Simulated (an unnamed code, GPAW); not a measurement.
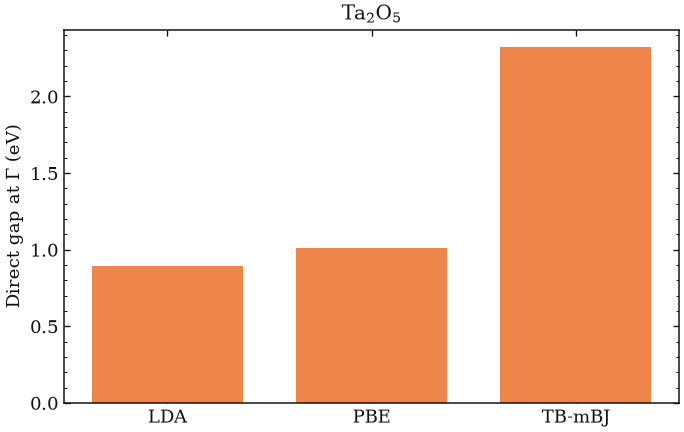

Direct gap at Γ, by several methods on one cell of Ta₂O₅, space group Pmmm (No. 47), 7 atoms in the cell; a = 3.68 Å, b = 3.90 Å, c = 6.22 Å, α = 90.00°, β = 90.00°, γ = 90.00°. All runs are without spin-orbit coupling and carry no moments. The cell is at 9 GPa in PBE. The smallest gap is indirect or lies off these points.

How do the methods rank at Γ?

Answer. From low to high: LDA 0.89, PBE 1.01, TB-mBJ 2.32 eV.

| method | program | Γ (eV) |
| --- | --- | --- |
| LDA | unnamed code | 0.89 |
| PBE | unnamed code | 1.01 |
| TB-mBJ | GPAW | 2.32 |

Settings. LDA: unnamed-code PAW, 7×7×5 k mesh, 420 eV cutoff, Fermi-Dirac smearing of 0.05 eV (unnamed code). PBE: unnamed-code PAW, 13×12×8 k mesh, 420 eV cutoff, Fermi-Dirac smearing of 0.05 eV (unnamed code). TB-mBJ: GPAW PAW data sets for LDA (gpaw-data 1.2.1), 6×6×4 k mesh, 800 eV cutoff, Fermi-Dirac smearing of 0.05 eV (GPAW).

These are three of the 4 methods that were run on this cell. The runs come from different programs and meshes, which adds differences of its own. Spin-orbit coupling is left out, which matters for Ta. LDA and TB-mBJ: the PAW data sets were made with another functional. LDA, GGA and most meta-GGA functionals understate gaps. TB-mBJ: this is a model potential built to give gaps, with no total energy. Over all k points computed the smallest gap is 0.16 eV in LDA, 0.25 eV in PBE (mesh alone) and 1.19 eV in TB-mBJ (mesh alone), and a mesh with an odd division can miss a smaller one.

Wall times with 7 atoms in the input: LDA band structure in the unnamed code, 7 s on 4 threads of Arm Neoverse V2; PBE single point in the unnamed code, 9.5 s on 4 threads of Intel Xeon Platinum 8259CL (Skylake/Cascade Lake). Each time covers all that its run computed. The hosts were shared with other jobs. The unnamed code was a development build.
